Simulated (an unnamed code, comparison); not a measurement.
System: CuCrO₄, space group Cmcm (No. 63).

How it was computed, with the unnamed code: density functional and related methods for the ideal system with static nuclei, beside a published experiment.

measurement temperature 300 K.

The measurement: x-ray powder diffraction, Rietveld; polycrystalline, from solution, annealed at 150 C in air.

Settings: PBE+D3(BJ): 420 eV, k mesh 6×6×4, own relaxed cell; PBE+U+D3(BJ): 420 eV, k mesh 4×4×4, own relaxed cell; r2SCAN+D3(BJ): 500 eV, k mesh 6×6×4, own relaxed cell.

Levels marked +U use U_eff: Cu 4 eV.

Describe the result: the lattice constant b (Cmcm, standard setting) by several levels of theory beside the measured value. The cases: PBE+D3(BJ); PBE+U+D3(BJ); r2SCAN+D3(BJ).

The measured value is 8.9723 ± 0.0008 Å. Nearest: PBE+U+D3(BJ). From nearest to farthest: PBE+U+D3(BJ) 8.950 (−0.3 %); PBE+D3(BJ) 8.884 (−1.0 %); r2SCAN+D3(BJ) 8.693 (−3.1 %) (values in Å). All levels lie below the measurement.

```
       source  lattice constant (Å)
   PBE+D3(BJ)                 8.884
 PBE+U+D3(BJ)                 8.950
r2SCAN+D3(BJ)                 8.693
     measured                 8.972
```

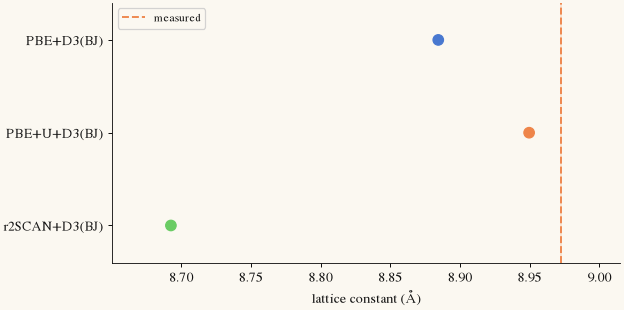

Note: about the measurement and the calculation: same axis in the same Cmcm setting; measured at 300 K, computed for static nuclei.

Notes kept with the whole set of runs made for this paper; some concern runs or levels that aren't shown here:
- Runs in an order other than the parallel one start from the cell relaxed with parallel moments.
- Several PBE+D3(BJ) runs start on purpose from the saved state of the run before and warn of a different spin seed; their moments stay within 0.005 μB of the ground state's.
- Several PBE+U+D3(BJ) runs start on purpose from the saved state of the run before and warn of a different spin seed; their moments stay within 0.005 μB of the ground state's.
- Several r2SCAN+D3(BJ) runs start on purpose from the saved state of the run before and warn of a different spin seed; their moments stay within 0.005 μB of the ground state's.
- Under +U the open shells can settle in a state that is not the lowest; the run searched for lower states on a coarse mesh only.
- the start cell is a database cell that was itself relaxed by computation, not a measured one; it is no yardstick for the cells computed here.

Wall time of the runs with 12 atoms in the input, where recorded: PBE+U+D3(BJ) cell relaxation, 44 s on 8 threads of Intel Xeon at 2.1 GHz (Emerald Rapids); r2SCAN+D3(BJ) cell relaxation, 62 s on 8 threads of Arm Neoverse V1; PBE+D3(BJ) cell relaxation, 3 min on 4 threads of Arm Neoverse V1. Launch command of the longest: `dft run input.yaml --threads 4 --pin off --max-ram 10240MiB --backend cpu --events-out ev --progress --plain --runs-dir out`. Each time covers all that its run computed. The hosts were shared, so the times are rough. The unnamed code was a development build.
